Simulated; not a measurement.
Cell and atoms:

Space group C2/m (No. 12). a = 13.904 Å, b = 4.175 Å, c = 8.578 Å, α = 90.00°, β = 105.24°, γ = 90.00°
```tsv
atom	site	symmetry	x	y	z
Rb	4i	m	0.3365	0.5000	0.3006
Sb	4i	m	0.0669	0.5000	0.3151
Sb	4i	m	0.4031	0.5000	0.8909
```

Summarise the structure in words.

Answer. Formula: RbSb2. The lattice is base-centred monoclinic and the space group C2/m (No. 12). There are 12 atoms in the cell: 4 Rb, 8 Sb. Sb takes two kinds of site: 4i with five Rb and two Sb (3.78 to 3.83 Å to Rb, 2.84 Å to Sb); 4i with four Rb and three Sb (3.86 to 4.35 Å to Rb, 2.84 to 2.85 Å to Sb). With all bonds counted the structure is a three-dimensional framework. Leaving out the bonds to Rb, what remains is Sb chains along [010].

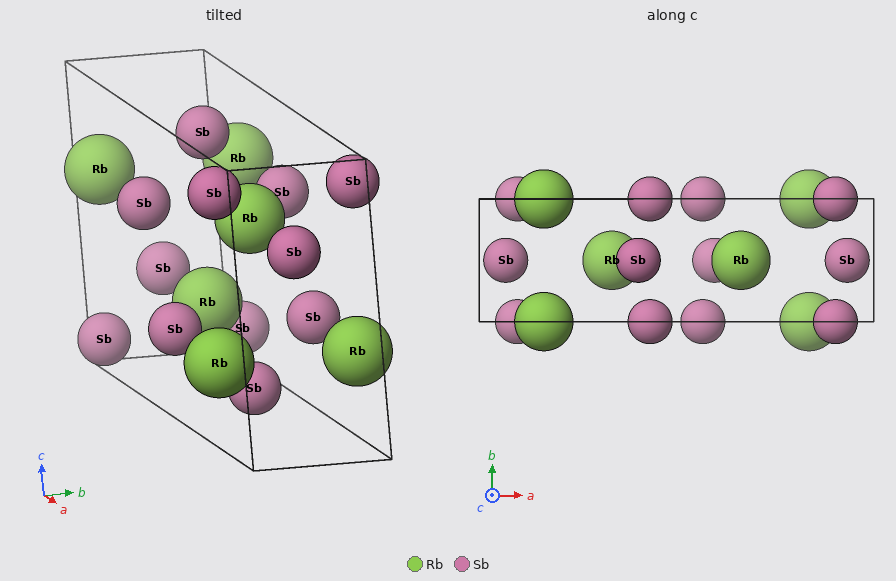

The crystal in a spheres-only representation, seen slightly off an axis and along the c axis. Atoms at the boundary of the conventional unit cell (the box) are drawn once for each face, edge or corner they touch.

The model was built from a structure listed in the Materials Project. Earlier steps of the study may have refined or changed the cell and positions. It went into a calculation with the program.

Run time: the r2SCAN+rVV10 single point behind this (6 atoms in its input) took 1.7 min of wall time on 2 threads of Arm Neoverse V1, with a peak memory of 1.9 GiB. Command: `dft run input.yaml --threads 2 --pin off --max-ram 2211MiB --backend cpu --events-out ev --progress --plain --runs-dir out`. The host was shared, so the time is rough. The program was a development build.
